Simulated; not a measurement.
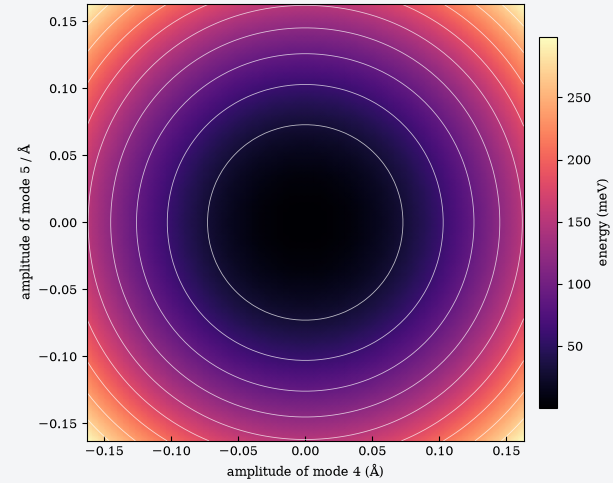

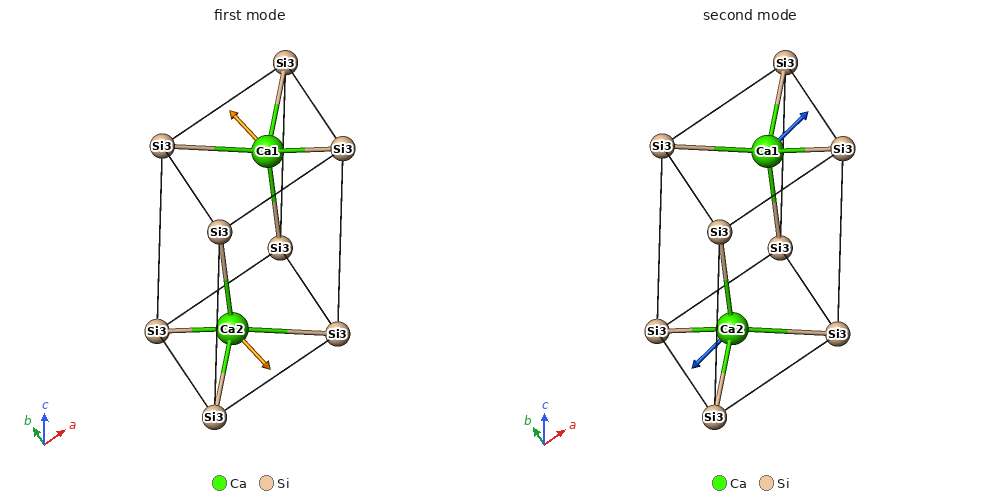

Energy landscape of Ca₂Si (Fm-3m, No. 225; 3 atoms in the cell). 
- The energy is mapped over two normal modes frozen in (zone-centre modes of the 3-atom cell of this scan).
- The first coordinate is: amplitude of mode 4 (195 cm⁻¹), largest displacement; the second: amplitude of mode 5 (195 cm⁻¹), largest displacement.
- Nothing is relaxed (the cell and all other modes fixed).
- The scan uses a 9 × 9 grid; 15 points were computed and 66 follow by symmetry.
- Points are written as (first, second).
- Energies are in meV per cell, from the lowest grid point.
- The calculation used DFT LDA, scalar-relativistic, plane waves, PAW. Settings: cutoff 420 eV, k-mesh 8×8×8, gaussian smearing 0.05 eV, no spin polarisation.

The picture shows a smooth colour map with a few white contour lines. Between grid points the surface is interpolated. The second picture is the structure at the lowest point

> Describe this landscape.

The lowest grid point is at (0.000 Å, 0.000 Å). It is the only kind of minimum in the scanned range. The highest grid point, (−0.163 Å, −0.163 Å), lies 299 meV above the lowest.

Grid values (meV):

```csv
"second ↓, first →",−0.163,−0.122,−0.082,−0.041,0.000,0.041,0.082,0.122,0.163
0.163,299,234,188,161,152,161,188,234,299
0.122,234,168,122,94,85,94,122,168,234
0.082,188,122,75,47,37,47,75,122,188
0.041,161,94,47,19,9,19,47,94,161
0.000,152,85,37,9,0,9,37,85,152
−0.041,161,94,47,19,9,19,47,94,161
−0.082,188,122,75,47,37,47,75,122,188
−0.122,234,168,122,94,85,94,122,168,234
−0.163,299,234,188,161,152,161,188,234,299
```

Time for the 15 points that were run: 6 min on 1 thread of Arm Neoverse N1, on a shared host.
